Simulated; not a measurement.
## Geometry relaxation, with input and output: Ni$_{3}$Si (part 1 of 2)

Ni$_{3}$Si (Pm-3m, 4 atoms in the cell), computed with DFT PBE, scalar-relativistic, plane waves, PAW, no spin polarisation.

The structure comes from a database or a generator, so it may or may not be a known phase. Figures and captions count atoms from 1; the log counts them from 0 in places.

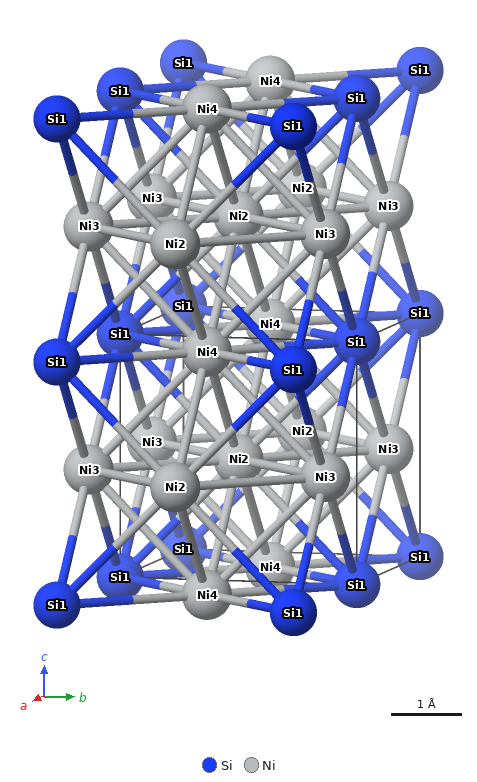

*The structure as given in the input (ball-and-stick view of the cell of the calculation, repeated 2 × 1 × 2, seen slightly off an axis; atoms are numbered from 1 in the order of the input). An atom can appear more than once, as a periodic image.*

Near neighbours in the periodic cell (some may lie outside the picture): Si has 12 Ni at 2.48 Å; Ni has 8 Ni at 2.48 Å and 4 Si at 2.48 Å.

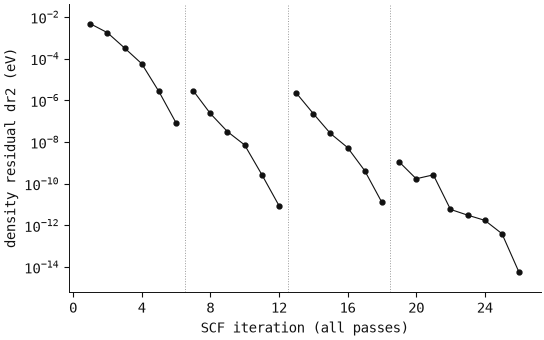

*Convergence of the self-consistent field: density residual dr2 against the SCF iteration. The dotted lines part the SCF passes of the relaxation: geometry steps, rejected trials and re-solves on a re-selected basis.*

The passes take 6, 6, 6 and 8 iterations.

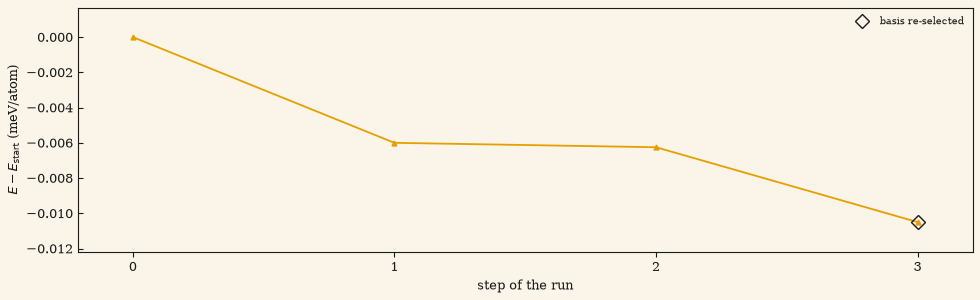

*Progress of the relaxation, step by step (the first geometry is step 0 here and step 1 in the log).*

After 2 geometry steps the energy has fallen by next to nothing (0.0 meV per atom). All forces vanish by symmetry, so only the cell relaxes. The pressure goes from 0.26 to 0.00 GPa. The atoms keep their places relative to the cell (all moves are under 0.005 Å). Cell: a = b = c 3.505 → 3.506 Å (0.0 %). Volume +0.1 %. The space group stays Pm-3m (No. 221). A last SCF at the same geometry on a re-selected plane-wave basis shifts the energy by next to nothing (0.0 meV per atom).

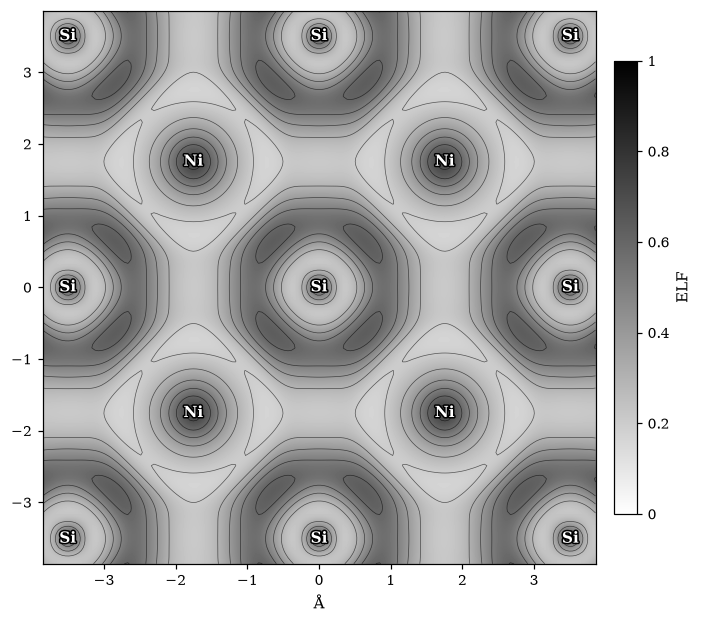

*Electron localisation function on the (001) plane of the conventional cell.*

Atoms in the plane: Si and Ni. Si–Ni (2.48 Å): the ELF is about 0.40 at the midpoint. The strong features right at Ni lie inside the PAW spheres (semicore, d or f shells) and say nothing about bonding. The fields are those of the smooth PAW valence density.

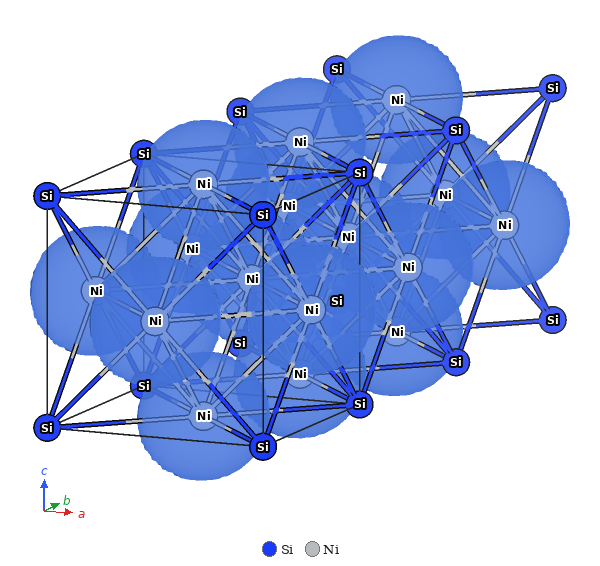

*Isosurface of the valence pseudo-density at 0.5 e/Å³ (blue), seen at an oblique angle. Sticks mark near contacts. The outline is the cell set on symmetry axes.*

At this value the density breaks into separate islands; it holds about 80 % of the electrons treated as valence (semicore included). It is pinched off along the Si–Ni (2.48 Å) and Ni–Ni (2.48 Å) contacts. On the grid the lowest density along these lines, outside the cores, is 0.36 e/Å³ (Si–Ni, 2.48 Å) and 0.34 e/Å³ (Ni–Ni, 2.48 Å).

The input and output of the run follow.

Input:
```yaml
crystal:
  lattice:
    - [3.5048936758, 0.0, 0.0]
    - [0.0, 3.5048936758, 0.0]
    - [0.0, 0.0, 3.5048936758]
  atoms:
    - { symbol: Si, position: [0.0, 0.0, 0.0] }
    - { symbol: Ni, position: [0.0, 0.5, 0.5] }
    - { symbol: Ni, position: [0.5, 0.0, 0.5] }
    - { symbol: Ni, position: [0.5, 0.5, 0.0] }
basis:
  ecutwfc: 420
kpoints:
  mp_grid: { grid: [14, 14, 14] }
hamiltonian:
  xc: pbe
scf:
  occupations: { method: gaussian, width: 0.1 }
output:
  forces: true
  stress: true
  eigenvalues: true
  write_density: true
  write_potential: true
  elf: true
  volumetric_format: npy
relax:
  adjacent_minimum: "off"
  f_tol: 0.01
  max_steps: 80
  cell: { stress_tol: 0.05 }
```

Command:
```bash
dft run input.yaml --threads 1 --pin off --max-ram 2560MiB --backend cpu --events-out ev --progress --plain --runs-dir out
```

What the program printed:
```
Engine: dft, x86_64-unknown-linux-gnu
Pseudopotentials: kind: paw
Pseudopotential: Si, paw, valence charge 4, recommended cutoff 420 eV (normal), Si.paw
Pseudopotential: Ni, paw, valence charge 18, recommended cutoff 420 eV (normal), Ni.paw
Functional definition: PBE
  parameter kappa = 0.804
  parameter beta = 0.06672455060314922
  exchange = pbe_x(kappa = kappa, mu = beta*pi^2/3)
  correlation = pbe_c(beta = beta)
Crystal: 4 atoms, lattice volume = 43.055 Å³
Basis set: ecut = 420 eV, 847 PW (Γ), exchange–correlation on 48×48×48 points (8 copies of the dense FFT grid, shifted against one another)
Bands: 35, of which v1, the nominal top of the filled ones, is band 29 counted from 1 (28 counted from 0)
Symmetry: 48 space group operations
Space group: Pm-3m (ITA 221), of the structure as read, at distance tolerance 3.5e-5 Å
k-points: 120 of 2744
Non-local potential: Si, projectors of the file, l = 0: 2, l = 1: 2, l = 2: 2
Non-local potential: Ni, projectors of the file, l = 0: 3, l = 1: 2, l = 2: 3, l = 3: 1
PAW form: soft (Blöchl's): semilocal exchange-correlation on the pseudo side does not see the compensation charge
PAW one-centre angular grid: Si, 110 points (default); XC on 64 Gauss nodes
PAW one-centre angular grid: Ni, 590 points (default); XC on 64 Gauss nodes
Initial density: superposition of atomic densities (neutral atoms: chi_scale 0, normalization atom), corrected by the library's trained network
Initial wavefunctions: pseudopotential atomic-orbital guess
Functional: x = pbe(κ = 0.804, μ = 0.2195149727645171), c = pbe(β = 0.06672455060314922)
SCF iter   1: F=—  HF=-18156.806317 eV  |F-HF|=—  |Δ(HF+E_count)|=         —  Δρ=3.32e-3  dr2=4.73e-3  ethr=1.77e-3  ⟨swp⟩=5.2  Hψ=15030  notcnv=0
preconditioner: auto → Kerker (q_TF=auto, 2.867 Å⁻¹)  [metal: Δε(μ)=0.018 eV  Ē_g=7.363 eV  σ=0.100 eV  W_gap=0.10  n_scr=18 (ndim 8)  ℏωp=33.0 eV  f_vac=0.001  D(μ)=2.01/eV (n_scr^D=18)]
SCF iter   2: F=—  HF=-18156.806290 eV  |F-HF|=—  |Δ(HF+E_count)|=   2.68e-5  Δρ=1.90e-3  dr2=1.76e-3  ethr=8.16e-6  ⟨swp⟩=2.1  Hψ=8034  notcnv=0
SCF iter   3: F=—  HF=-18156.805959 eV  |F-HF|=—  |Δ(HF+E_count)|=   3.31e-4  Δρ=8.62e-4  dr2=3.24e-4  ethr=3.04e-6  ⟨swp⟩=2.2  Hψ=5507  notcnv=0
SCF iter   4: F=—  HF=-18156.805898 eV  |F-HF|=—  |Δ(HF+E_count)|=   6.07e-5  Δρ=3.11e-4  dr2=5.71e-5  ethr=5.59e-7  ⟨swp⟩=1.8  Hψ=5145  notcnv=0
SCF iter   5: F=—  HF=-18156.805822 eV  |F-HF|=—  |Δ(HF+E_count)|=   7.59e-5  Δρ=8.76e-5  dr2=2.67e-6  ethr=9.85e-8  ⟨swp⟩=2.0  Hψ=5361  notcnv=0
SCF iter   6: F=-18156.805822 eV  HF=-18156.805822 eV  |F-HF|=4.61e-8  |Δ(HF+E_count)|=   2.54e-7  Δρ=1.43e-5  dr2=8.35e-8  ethr=1.72e-10  ⟨swp⟩=10.0  Hψ=31368  notcnv=0
SCF 1 converged in 6 iterations: F = -18156.805822 eV  dr2 = 8.35e-8
  greatest PAW one-centre occupation: 1.001 electrons in one spin orbital (limit 2), on the Ni atom at site 3 (counted from 0), in its partial waves of l = 1
relax step   1: F+E_penalty+E_count = -18156.80582218 eV  Δ(F+E_penalty+E_count) = +0.000e0 eV  max|allowed force component| = 5.098e-29 eV/Å  Δτ_max = 0.0000 Å  P = +0.260 GPa  Ω = 43.055 Å³  (6 SCF iters, dr2 threshold 1.00e-7 eV, accepted)
Crystal: 4 atoms, lattice volume = 43.082 Å³
Initial density: handed on by an earlier stage of this run
Initial wavefunctions: those handed on with the density
iter 1 solved again at ethr=5.01e-9 eV; its pass at ethr=3.10e-3 eV (dr2=2.91e-6 eV) is discarded
SCF iter   1: F=—  HF=-18156.805909 eV  |F-HF|=—  |Δ(HF+E_count)|=         —  Δρ=1.06e-4  dr2=2.92e-6  ethr=5.01e-9  ⟨swp⟩=2.0  Hψ=17938  notcnv=0
preconditioner: auto → Kerker (q_TF=auto, 2.867 Å⁻¹)  [metal: Δε(μ)=0.018 eV  Ē_g=7.348 eV  σ=0.100 eV  W_gap=0.10  n_scr=18 (ndim 8)  ℏωp=33.0 eV  f_vac=0.001  D(μ)=2.04/eV (n_scr^D=18)]
SCF iter   2: F=—  HF=-18156.805846 eV  |F-HF|=—  |Δ(HF+E_count)|=   6.29e-5  Δρ=2.80e-5  dr2=2.33e-7  ethr=5.01e-9  ⟨swp⟩=2.6  Hψ=6213  notcnv=0
iter 3 did not close the SCF: its close was put off for the readings that it lacked (scf_convergence_deferred on its scf_iter line)
SCF iter   3: F=-18156.805846 eV  HF=-18156.805846 eV  |F-HF|=1.03e-8  |Δ(HF+E_count)|=   5.63e-8  Δρ=9.80e-6  dr2=3.14e-8  ethr=4.02e-10  ⟨swp⟩=1.2  Hψ=4366  notcnv=0
iter 4 did not close the SCF: its close was put off for the readings that it lacked (scf_convergence_deferred on its scf_iter line)
SCF iter   4: F=-18156.805846 eV  HF=-18156.805846 eV  |F-HF|=4.09e-9  |Δ(HF+E_count)|=   1.81e-9  Δρ=4.48e-6  dr2=7.20e-9  ethr=5.42e-11  ⟨swp⟩=2.0  Hψ=6108  notcnv=0
iter 5 did not close the SCF: its close was put off for the readings that it lacked (scf_convergence_deferred on its scf_iter line)
SCF iter   5: F=-18156.805846 eV  HF=-18156.805846 eV  |F-HF|=2.18e-10  |Δ(HF+E_count)|=   1.27e-9  Δρ=7.24e-7  dr2=2.75e-10  ethr=1.24e-11  ⟨swp⟩=2.0  Hψ=4584  notcnv=0
SCF iter   6: F=-18156.805846 eV  HF=-18156.805846 eV  |F-HF|=1.46e-11  |Δ(HF+E_count)|=  8.73e-11  Δρ=1.84e-7  dr2=8.96e-12  ethr=1.00e-12  ⟨swp⟩=4.9  Hψ=20881  notcnv=0
SCF 2 converged in 6 iterations: F = -18156.805846 eV  dr2 = 8.96e-12
  greatest PAW one-centre occupation: 1.001 electrons in one spin orbital (limit 2), on the Ni atom at site 2 (counted from 0), in its partial waves of l = 1
relax step   2: F+E_penalty+E_count = -18156.80584577 eV  Δ(F+E_penalty+E_count) = -2.358e-5 eV  max|allowed force component| = 2.638e-29 eV/Å  Δτ_max = 0.0000 Å  P = +0.124 GPa  Ω = 43.082 Å³  energy of the carried Pulay correction = -9.016e-6 eV  (6 SCF iters, dr2 threshold 1.69e-7 eV, accepted)
Crystal: 4 atoms, lattice volume = 43.107 Å³
iter 1 solved again at ethr=3.95e-9 eV; its pass at ethr=3.10e-3 eV (dr2=2.29e-6 eV) is discarded
```

Cost: a run of the PBE cell relaxation behind this (4 atoms in its input) took 40 s (wall time) on one thread of Arm Neoverse V1, with a peak memory of 0.42 GiB. The host was shared with other jobs. The program was a development build.
